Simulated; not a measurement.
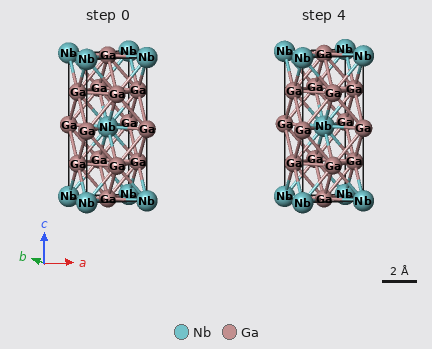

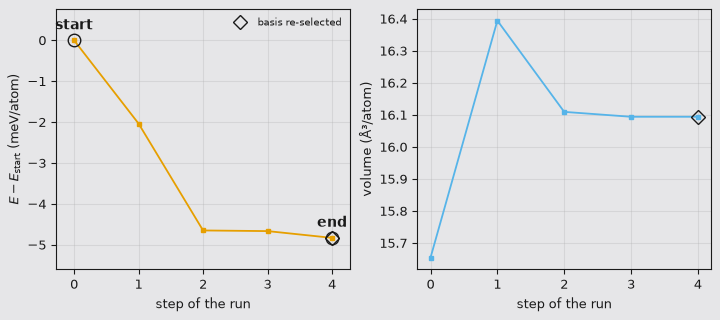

First and last geometry of a relaxation of crystalline NbGa₃ (built on the database_139 type), with the history of the run. Style: ball-and-stick. Shown: the conventional cell (2 times the calculation's cell), slightly off an axis. Lengths and directions refer to the drawn axes.

Case: structure reported for this formula (I4/mmm, No. 139).

Theory: DFT PBE, scalar-relativistic, plane waves, PAW.

The input:
```yaml
crystal:
  lattice:
    - [-1.8965, 1.8965, 4.35245]
    - [1.8965, -1.8965, 4.35245]
    - [1.8965, 1.8965, -4.35245]
  atoms:
    - { symbol: Nb, position: [0.0, 0.0, 0.0] }
    - { symbol: Ga, position: [0.5, 0.5, 0.0] }
    - { symbol: Ga, position: [0.75, 0.25, 0.5] }
    - { symbol: Ga, position: [0.25, 0.75, 0.5] }
basis:
  ecutwfc: 420
kpoints:
  mp_grid: { grid: [18, 18, 18] }
hamiltonian:
  xc: pbe
scf:
  occupations: { method: gaussian, width: 0.1 }
output:
  forces: true
  stress: true
  eigenvalues: true
relax:
  adjacent_minimum: "off"
  f_tol: 0.01
  max_steps: 80
  cell: { stress_tol: 0.05 }
```

Launched with:
```bash
dft run input.yaml --threads 1 --pin off --max-ram 2560MiB --backend cpu --events-out ev --progress --plain --runs-dir out
```

**What do the curves and the structures tell?**

It converged. The energy falls by 4.8 meV per atom in 3 accepted moves (4 points after the start). All forces vanish by symmetry, so only the cell relaxes. Pressure: 3.59 GPa at the start and 0.01 GPa at the end. At 1 point the geometry stayed and the basis and grid were re-selected for the new cell (energy shift of 0.2 meV per atom at most each time). No atom moves by more than 0.005 Å relative to the cell. The volume changes by +2.8 %, with a = b 3.793 → 3.825 Å (+0.8 %), c 8.705 → 8.801 Å (+1.1 %). Some distances before and after: Ga2–Ga3 2.887 → 2.915 Å, Nb1–Ga3 2.887 → 2.915 Å, Ga3–Ga4 2.682 → 2.705 Å, Nb1–Ga2 2.682 → 2.705 Å. The space group stays I4/mmm (No. 139).

Run time: the PBE cell relaxation behind this (4 atoms in its input) took 5.6 min of wall time on one thread of Arm Neoverse V1, with a peak memory of 0.92 GiB. The host was shared, so the time is rough. The program was a development build.
